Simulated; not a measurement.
Read the following structure.

```
Zr S
1.0
     6.28734    0.00000    0.00000
     0.00000    3.63000    0.00000
     0.00000    0.00000    5.85000
Zr S
2 4
Direct
  0.47485 0.50000 0.00000
  0.97485 0.00000 0.00000
  0.36912 0.00000 0.24920
  0.20245 0.50000 0.75080
  0.86912 0.50000 0.24920
  0.70245 0.00000 0.75080
```

Characterise the structure given above.

Answer. The formula is ZrS2. The space group is Cm (No. 8); the lattice is base-centred monoclinic. The cell comprises 2 formula units: 2 Zr, 4 S. Zr sits among six S in a distorted octahedral arrangement at 2.25 to 2.88 Å. Around each S lie three Zr in a trigonal pyramidal arrangement at 2.25 to 2.88 Å. Some metal-metal contacts may not be counted. The contacts within bonding distance build ZrS2 layers parallel to (001).

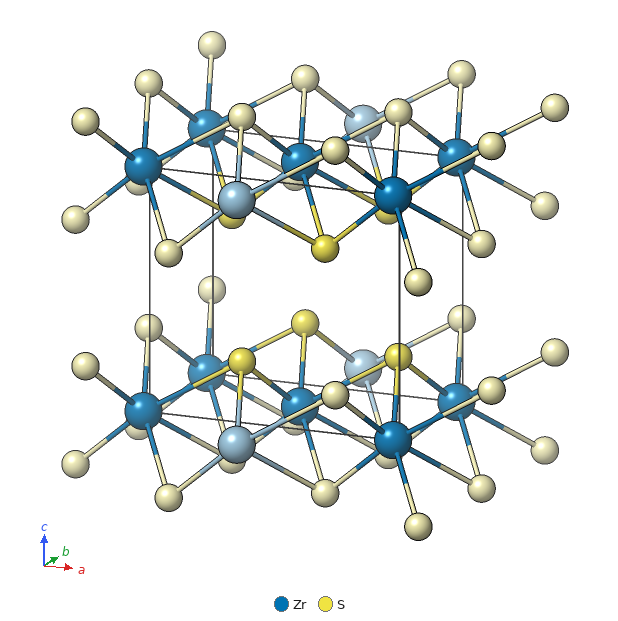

The crystal in a ball-and-stick representation, seen slightly off an axis. The parallelepiped is the conventional unit cell. The bonded neighbours beyond the faces are included, in fainter colours. Colours: zirconium blue, sulfur yellow.

The structure was taken from a structure as deposited in the Crystallography Open Database. The cell was then strained or its atoms displaced on purpose. A calculation with the program used it as input.

At this level of theory the run's own cell isn't at rest (compressed, at 5 GPa and forces up to 3.0 eV/Å), so its distances can differ from those at equilibrium, the more so the softer the solid.

Cost: the PBE+D3(BJ) single point behind this (3 atoms in its input) took 5 s of wall time on 2 threads of Intel Xeon 6975P-C (Granite Rapids), with a peak memory of 0.6 GiB. Command: `dft run input.yaml --threads 2 --pin off --max-ram 5120MiB --backend cpu --events-out ev --progress --plain --runs-dir out`. The host was shared with other jobs. The program was a development build.
